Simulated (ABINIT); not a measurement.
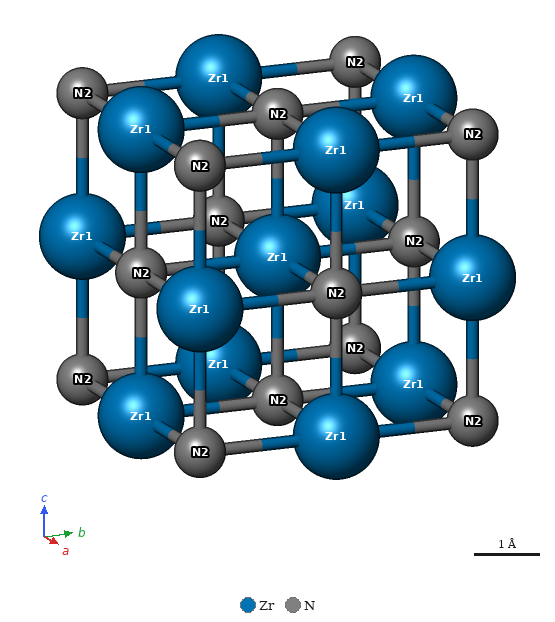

The input geometry (ball-and-stick view of the cell 4 times as large as that of the calculation, set on its symmetry axes, seen slightly off an axis; atoms are numbered from 1 in the order of the input). An atom can appear more than once, as a periodic image.

## Single-point calculation, with input and output: ZrN

ZrN (2 atoms in the cell), computed with Kohn-Sham DFT of a periodic cell, PBE, PseudoDojo NC SR PBE v0.5 standard, no spin polarisation (ABINIT 10.8.3).

The structure derives from an entry of the Crystallography Open Database.

### Input
```
# Pseudopotentials
pp_dirpath "./"
pseudos "Zr.upf, N.upf"

# Structure
acell 3*1.0 Angstrom
rprim
     0.0000000000     2.3000000000     2.3000000000
     2.3000000000     0.0000000000     2.3000000000
     2.3000000000     2.3000000000     0.0000000000
ntypat 2
znucl 40 7
natom 2
typat 1 2
xred
     0.5000000000     0.5000000000     0.5000000000
     0.0000000000     0.0000000000     0.0000000000

# Plane-wave basis
ecut 966.004212 eV

# k points
kptopt 1
ngkpt 10 10 10
nshiftk 1
shiftk 0.0 0.0 0.0

# Exchange and correlation
ixc 11

# Bands and occupations
nband 13
occopt 3
tsmear 0.00367493

# SCF cycle
nstep 100
tolvrs 1.0e-10

# Output
iomode 3
prtwf 0
prtden 0
prteig 0
prtebands 0
enunit 2
```

Launch command:
```bash
abinit run.abi > log 2>&1
```

### Output
```
.Version 10.8.3 of ABINIT
 Symmetries : space group Fm -3 m (#225); Bravais cF (face-center cubic)
================================================================================
 Values of the parameters that define the memory need of the present run
     intxc =       0    ionmov =       0      iscf =       7    lmnmax =       6
     lnmax =       6     mgfft =      36  mpssoang =       3    mqgrid =    3001
     natom =       2  nloc_mem =       1    nspden =       1   nspinor =       1
    nsppol =       1      nsym =      48    n1xccc =    2501    ntypat =       2
    occopt =       3   xclevel =       2
       mpw =        1672          nfft =       46656          nkpt =          47
================================================================================
================================================================================

--------------------------------------------------------------------------------
------------- Echo of variables that govern the present computation ------------
--------------------------------------------------------------------------------
 -outvars: echo values of preprocessed input variables --------
            acell      1.8897261259E+00  1.8897261259E+00  1.8897261259E+00 Bohr
              amu      9.12240000E+01  1.40067400E+01
             ecut      3.55000000E+01 Hartree
           enunit           2
              ixc          11
         kptrlatt       10    0    0      0   10    0      0    0   10
          kptrlen      6.14669553E+01
            natom           2
            nband          13
            ngfft          36      36      36
             nkpt          47
            nstep         100
             nsym          48
           ntypat           2
           occopt           3
           prtden           0
        prtebands           0
           prteig           0
            prtwf           0
            rprim      0.0000000000E+00  2.3000000000E+00  2.3000000000E+00
                       2.3000000000E+00  0.0000000000E+00  2.3000000000E+00
                       2.3000000000E+00  2.3000000000E+00  0.0000000000E+00
          spgroup         225
           tolvrs      1.00000000E-10
           tsmear      3.67493000E-03 Hartree
            typat      1  2
           xangst      2.3000000000E+00  2.3000000000E+00  2.3000000000E+00
                       0.0000000000E+00  0.0000000000E+00  0.0000000000E+00
            xcart      4.3463700896E+00  4.3463700896E+00  4.3463700896E+00
                       0.0000000000E+00  0.0000000000E+00  0.0000000000E+00
             xred      5.0000000000E-01  5.0000000000E-01  5.0000000000E-01
                       0.0000000000E+00  0.0000000000E+00  0.0000000000E+00
            znucl       40.00000    7.00000

================================================================================

 chkinp: Checking input parameters for consistency.

================================================================================
== DATASET  1 ==================================================================

--- !DatasetInfo
iteration_state: {dtset: 1, }
dimensions: {natom: 2, nkpt: 47, mband: 13, nsppol: 1, nspinor: 1, nspden: 1, mpw: 1672, }
cutoff_energies: {ecut:  35.5, pawecutdg:  -1.0, }
electrons: {nelect:   1.70000000E+01, charge:   0.00000000E+00, occopt:   3.00000000E+00, tsmear:   3.67493000E-03, }
meta: {optdriver: 0, ionmov: 0, optcell: 0, iscf: 7, paral_kgb: 0, }
...

 Exchange-correlation functional for the present dataset will be:
  GGA: Perdew-Burke-Ernzerhof functional - ixc=11
  J.P.Perdew, K.Burke, M.Ernzerhof, PRL 77, 3865 (1996)

 Real(R)+Recip(G) space primitive vectors, cartesian coordinates (Bohr,Bohr^-1):
 R(1)=  0.0000000  4.3463701  4.3463701  G(1)= -0.1150385  0.1150385  0.1150385
 R(2)=  4.3463701  0.0000000  4.3463701  G(2)=  0.1150385 -0.1150385  0.1150385
 R(3)=  4.3463701  4.3463701  0.0000000  G(3)=  0.1150385  0.1150385 -0.1150385
 Unit cell volume ucvol=  1.6421397E+02 bohr^3
 Angles (23,13,12)=  6.00000000E+01  6.00000000E+01  6.00000000E+01 degrees

 getcut: wavevector=  0.0000  0.0000  0.0000  ngfft=  36  36  36
         ecut(hartree)=     35.500   => boxcut(ratio)=   2.18364

--- Pseudopotential description ------------------------------------------------
- pspini: atom type   1  psp file is ./Zr.upf
12 -101130 2 -1 1622                          pspcod,pspxc,lmax,lloc,mmax
     nproj     2     2     2

- pspini: atom type   2  psp file is ./N.upf
12 -101130 1 -1 1058                          pspcod,pspxc,lmax,lloc,mmax
     nproj     2     2     0

   4.08144856E+02                                ecore*ucvol(ha*bohr**3)
--------------------------------------------------------------------------------

================================================================================

--- !BeginCycle
iteration_state: {dtset: 1, }
solver: {iscf: 7, nstep: 100, nline: 4, wfoptalg: 0, }
tolerances: {tolvrs: 1.00E-10, }
...

     iter   Etot(hartree)      deltaE(h)  residm     vres2
 ETOT  1  -60.920029859333    -6.092E+01 1.403E-01 9.118E+02
 ETOT  2  -60.667392324689     2.526E-01 2.964E-01 2.124E+03
 ETOT  3  -61.120282452028    -4.529E-01 1.072E-02 1.301E+01
 ETOT  4  -61.123471230977    -3.189E-03 1.905E-03 1.238E-01
 ETOT  5  -61.123427096244     4.413E-05 2.287E-04 3.055E-01
 ETOT  6  -61.123496076677    -6.898E-05 7.022E-04 1.655E-02
 ETOT  7  -61.123499544909    -3.468E-06 6.808E-05 5.778E-04
 ETOT  8  -61.123499673447    -1.285E-07 1.741E-04 7.968E-06
 ETOT  9  -61.123499675168    -1.721E-09 5.999E-05 6.890E-08
 ETOT 10  -61.123499675181    -1.345E-11 5.701E-05 7.102E-10
 ETOT 11  -61.123499675182    -6.324E-13 5.227E-05 3.289E-12

 At SCF step   11       vres2   =  3.29E-12 < tolvrs=  1.00E-10 =>converged.

 Cartesian components of stress tensor (hartree/bohr^3)
  sigma(1 1)=  3.47395354E-05  sigma(3 2)=  0.00000000E+00
  sigma(2 2)=  3.47395354E-05  sigma(3 1)=  0.00000000E+00
  sigma(3 3)=  3.47395354E-05  sigma(2 1)=  0.00000000E+00

--- !ResultsGS
iteration_state: {dtset: 1, }
comment   : Summary of ground state results
lattice_vectors:
- [  0.0000000,   4.3463701,   4.3463701, ]
- [  4.3463701,   0.0000000,   4.3463701, ]
- [  4.3463701,   4.3463701,   0.0000000, ]
lattice_lengths: [   6.14670,    6.14670,    6.14670, ]
lattice_angles: [ 60.000,  60.000,  60.000, ] # degrees, (23, 13, 12)
lattice_volume:   1.6421397E+02
convergence: {deltae: -6.324E-13, res2:  3.289E-12, residm:  5.227E-05, diffor: null, }
etotal    :  -6.11234997E+01
entropy   :   0.00000000E+00
fermie    :   5.02629158E-01
cartesian_stress_tensor: # hartree/bohr^3
- [  3.47395354E-05,   0.00000000E+00,   0.00000000E+00, ]
- [  0.00000000E+00,   3.47395354E-05,   0.00000000E+00, ]
- [  0.00000000E+00,   0.00000000E+00,   3.47395354E-05, ]
pressure_GPa:  -1.0221E+00
xred      :
- [  5.0000E-01,   5.0000E-01,   5.0000E-01, Zr]
- [  0.0000E+00,   0.0000E+00,   0.0000E+00,  N]
cartesian_forces: # hartree/bohr
- [ -0.00000000E+00,  -0.00000000E+00,  -0.00000000E+00, ]
- [ -0.00000000E+00,  -0.00000000E+00,  -0.00000000E+00, ]
force_length_stats: {min:   0.00000000E+00, max:   0.00000000E+00, mean:   0.00000000E+00, }
...

 Integrated electronic density in atomic spheres:
 ------------------------------------------------
 Atom  Sphere_radius  Integrated_density
    1        2.00000          8.41862568
    2        2.00000          5.18985585
================================================================================

 ----iterations are completed or convergence reached----

 Mean square residual over all n,k,spin=   24.237E-08; max=  52.267E-06
 reduced coordinates (array xred) for    2 atoms
       0.500000000000      0.500000000000      0.500000000000
       0.000000000000      0.000000000000      0.000000000000
 rms dE/dt=  0.0000E+00; max dE/dt=  0.0000E+00; dE/dt below (all hartree)
    1       0.000000000000      0.000000000000      0.000000000000
    2       0.000000000000      0.000000000000      0.000000000000

 cartesian coordinates (angstrom) at end:
    1      2.30000000000000     2.30000000000000     2.30000000000000
    2      0.00000000000000     0.00000000000000     0.00000000000000

 cartesian forces (hartree/bohr) at end:
    1     -0.00000000000000    -0.00000000000000    -0.00000000000000
    2     -0.00000000000000    -0.00000000000000    -0.00000000000000
 frms,max,avg= 0.0000000E+00 0.0000000E+00   0.000E+00  0.000E+00  0.000E+00 h/b

 cartesian forces (eV/Angstrom) at end:
    1     -0.00000000000000    -0.00000000000000    -0.00000000000000
    2     -0.00000000000000    -0.00000000000000    -0.00000000000000
 frms,max,avg= 0.0000000E+00 0.0000000E+00   0.000E+00  0.000E+00  0.000E+00 e/A
 length scales=  1.889726125908  1.889726125908  1.889726125908 bohr
              =  1.000000000000  1.000000000000  1.000000000000 angstroms
 Fermi (or HOMO) energy (hartree) =   0.50263   Average Vxc (hartree)=  -0.46695
 Eigenvalues (hartree) for nkpt=  47  k points:
 kpt#   1, nband= 13, wtk=  0.00100, kpt=  0.0000  0.0000  0.0000 (reduced coord)
  -1.32278   -0.50079   -0.50079   -0.50079   -0.09554    0.40379    0.40379    0.40379
   0.48666    0.48666    0.48666    0.55881    0.55881
      occupation numbers for kpt#   1
   2.00000    2.00000    2.00000    2.00000    2.00000    2.00000    2.00000    2.00000
   1.97440    1.97440    1.97440    0.00000    0.00000
 prteigrs : prtvol=0 or 1, do not print more k-points.

 Fermi (or HOMO) energy (eV) =  13.67724   Average Vxc (eV)= -12.70640
 Eigenvalues (   eV  ) for nkpt=  47  k points:
 kpt#   1, nband= 13, wtk=  0.00100, kpt=  0.0000  0.0000  0.0000 (reduced coord)
 -35.99475  -13.62725  -13.62725  -13.62725   -2.59976   10.98774   10.98774   10.98774
  13.24271   13.24271   13.24271   15.20598   15.20598
 prteigrs : prtvol=0 or 1, do not print more k-points.

--- !EnergyTerms
iteration_state     : {dtset: 1, }
comment             : Components of total free energy in Hartree
kinetic             :  2.14975907962644E+01
hartree             :  6.67034662319121E+00
xc                  : -1.31438721009251E+01
Ewald energy        : -5.20899979776452E+01
psp_core            :  2.48544536891364E+00
local_psp           : -3.09212492393652E+01
non_local_psp       :  4.37910773382682E+00
internal            : -6.11226287957393E+01
'-kT*entropy'       : -8.70879442519254E-04
total_energy        : -6.11234996751819E+01
total_energy_eV     : -1.66325515836747E+03
band_energy         : -3.48623360113687E+00
...

 Cartesian components of stress tensor (hartree/bohr^3)
  sigma(1 1)=  3.47395354E-05  sigma(3 2)=  0.00000000E+00
  sigma(2 2)=  3.47395354E-05  sigma(3 1)=  0.00000000E+00
  sigma(3 3)=  3.47395354E-05  sigma(2 1)=  0.00000000E+00

-Cartesian components of stress tensor (GPa)         [Pressure= -1.0221E+00 GPa]
- sigma(1 1)=  1.02207242E+00  sigma(3 2)=  0.00000000E+00
- sigma(2 2)=  1.02207242E+00  sigma(3 1)=  0.00000000E+00
- sigma(3 3)=  1.02207242E+00  sigma(2 1)=  0.00000000E+00

== END DATASET(S) ==============================================================
================================================================================

 -outvars: echo values of variables after computation  --------
            acell      1.8897261259E+00  1.8897261259E+00  1.8897261259E+00 Bohr
           etotal     -6.1123499675E+01
            fcart     -0.0000000000E+00 -0.0000000000E+00 -0.0000000000E+00
                      -0.0000000000E+00 -0.0000000000E+00 -0.0000000000E+00
            rprim      0.0000000000E+00  2.3000000000E+00  2.3000000000E+00
                       2.3000000000E+00  0.0000000000E+00  2.3000000000E+00
                       2.3000000000E+00  2.3000000000E+00  0.0000000000E+00
           strten      3.4739535365E-05  3.4739535365E-05  3.4739535365E-05
                       0.0000000000E+00  0.0000000000E+00  0.0000000000E+00
           xangst      2.3000000000E+00  2.3000000000E+00  2.3000000000E+00
                       0.0000000000E+00  0.0000000000E+00  0.0000000000E+00
             xred      5.0000000000E-01  5.0000000000E-01  5.0000000000E-01
                       0.0000000000E+00  0.0000000000E+00  0.0000000000E+00
 Calculation completed.
```

### Summary

- outcome: converged
- space group (tolerance 0.01 Å): Fm-3m (225)
- electrons treated: 17
- free energy: −1663.2552 eV
- Fermi energy: 13.677 eV
- gap on the k-point mesh: none (metallic)
- pressure: −1.02 GPa
- largest force (length of the vector): under 0.001 eV/Å
- hardware: 1 thread of Arm Neoverse V1, 24 GiB of memory available, shared host
- wall time: 37 s
- peak memory: 0.08 GiB

### Notes

Points of doubt noted for this run: cutoff too low for stress. The cell holds an odd number of electrons but the run has no spin polarisation.
